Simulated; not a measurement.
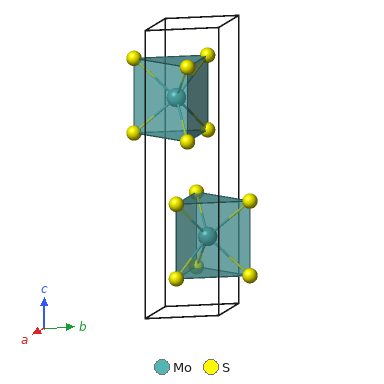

System: MoS₂, space group P6_3/mmc (No. 194). The picture shows the cell.

Starting cell:
```
CELL_PARAMETERS angstrom
3.14935 0.00000 0.00000
-1.57468 2.72742 0.00000
0.00000 0.00000 12.09075
ATOMIC_POSITIONS crystal
Mo 0.33333 0.66667 0.25000
Mo 0.66667 0.33333 0.75000
S 0.33333 0.66667 0.62049
S 0.66667 0.33333 0.12049
S 0.33333 0.66667 0.87951
S 0.66667 0.33333 0.37951
```

Calculation: one atom of a crystal moved over a plane, all else fixed, by plane-wave density functional theory with PAW datasets, free energies less that of the undisturbed cell. Level: PBE with D3(BJ), no spin polarisation.

- wave cutoff: 420 eV
- k mesh: 12×12×4
- occupations: Gaussian
- smearing width: 0.05 eV
- k shift: (0, 0, 0) (mesh steps)
- start: relaxed
- moved atom: 3
- direction 1: (1, 0, 0) (Cartesian unit vector)
- direction 2: (0, 1, 0) (Cartesian unit vector)

What does the calculation give for the map of the energy change over displacement d2 and displacement d1? The grid: displacement d2 −0.2, −0.1, 0, 0.1, 0.2 Å; displacement d1 −0.2, −0.1, 0, 0.1, 0.2 Å.

At the origin the energy is lower than all eight neighbouring grid points, so a minimum lies at or close to the given structure. The energy change is least, 0.0000 eV/cell, at displacement d2 of 0 Å and displacement d1 of 0 Å, and largest, 0.4221 eV/cell, at displacement d2 of −0.2 Å and displacement d1 of −0.2 Å (and at equivalent points).

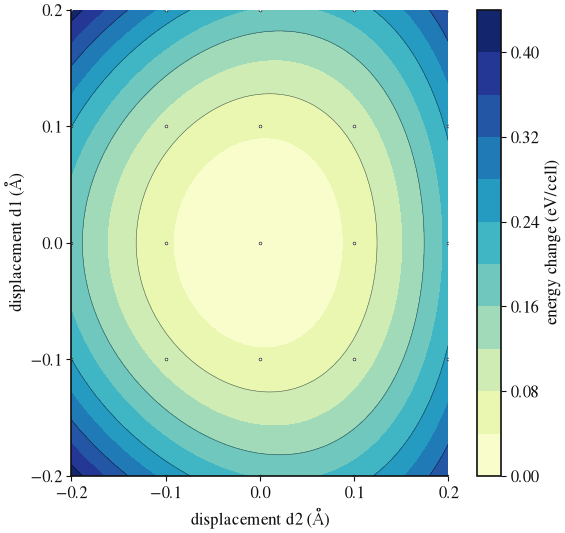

Timing: 15 of the runs behind this (PBE+D3(BJ) single point; inputs of 6 atoms) needed 4.2 to 34 s of wall time each (median 31 s), on 2 threads of Intel Xeon Platinum 8259CL (Skylake/Cascade Lake). Launch command: `dft run input.yaml --threads 2 --pin off --max-ram 5120MiB --backend cpu --events-out ev --progress --plain --runs-dir out`. The hosts were shared, and the program was a development build.
